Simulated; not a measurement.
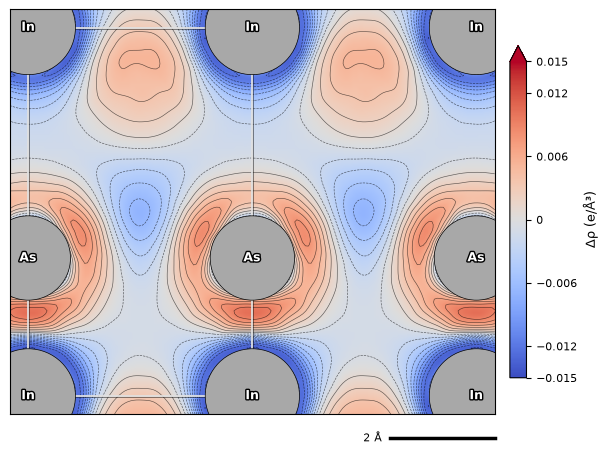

InAs. Difference of the valence pseudo-densities of two functionals at the same geometry, on the (100) plane of the calculation cell: r2SCAN less PBEsol.

Both computed with an electronic-structure code (plane waves, PAW), on the same k-point mesh. Grey discs cover the atomic cores.

```
In As
1.0
     4.28246    0.00000    0.00000
    -2.14123    3.70872    0.00000
     0.00000    0.00000    7.04121
In As
2 2
Direct
  0.33333 0.66667 0.00059
  0.66667 0.33333 0.50059
  0.33333 0.66667 0.37491
  0.66667 0.33333 0.87491
```

> Where does the change of functional move the electrons?

Against PBEsol, r2SCAN gives less density around In (−0.011 e/Å³ on average at 1.1 Å from the nucleus), more density around As (+0.005 e/Å³ on average at 1.0 Å from the nucleus) and a change of +0.005 e/Å³ at the midpoint of In–As.

Wall time of the runs with 4 atoms in the input: PBEsol+D4 single point, 2.8 s; r2SCAN+D4 single point, 7 s. They ran on 2 threads of Intel Xeon Platinum 8581C (Emerald Rapids). Each time covers all that its run computed. The hosts were shared, and the program was a development build.
